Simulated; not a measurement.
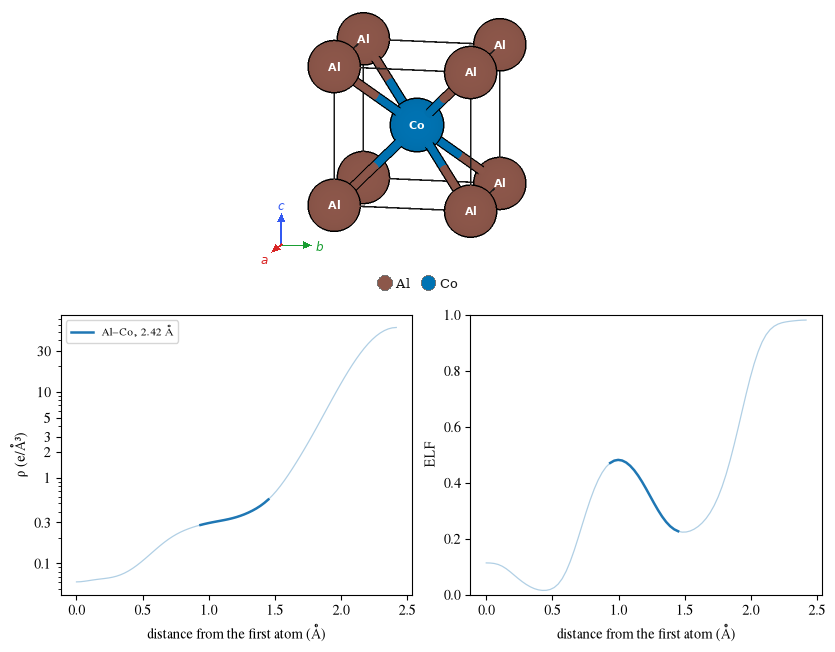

The picture shows: AlCo. Valence pseudo-density and ELF along straight lines between neighbouring atoms. Thin, pale parts lie inside the atomic spheres. The structure is drawn too.

Space group P4/mmm; a structure from a database of computed crystals, not necessarily the ambient phase; changed on purpose from its base cell (strain -0.015 along x and y, +0.000 along z, atoms carried along); computed pressure about 7 GPa in this cell; computed without spin polarisation.

Level of theory: DFT PBEsol, scalar-relativistic, plane waves, PAW.

The density is the valence pseudo-density of a PAW calculation; it isn't the true density close to the nuclei.

Q: What can be read from the curves?

A: Al–Co (2.42 Å): the density is about 0.35 e/Å³ at the midpoint; the ELF is about 0.40 at the midpoint.

The PBEsol single point behind this (2 atoms in its input) took 7.7 s (wall time) on one thread of virtual AMD Turin (Zen 5), with a peak memory of 0.44 GiB. The host was shared, so the time is rough. The program was a development build.
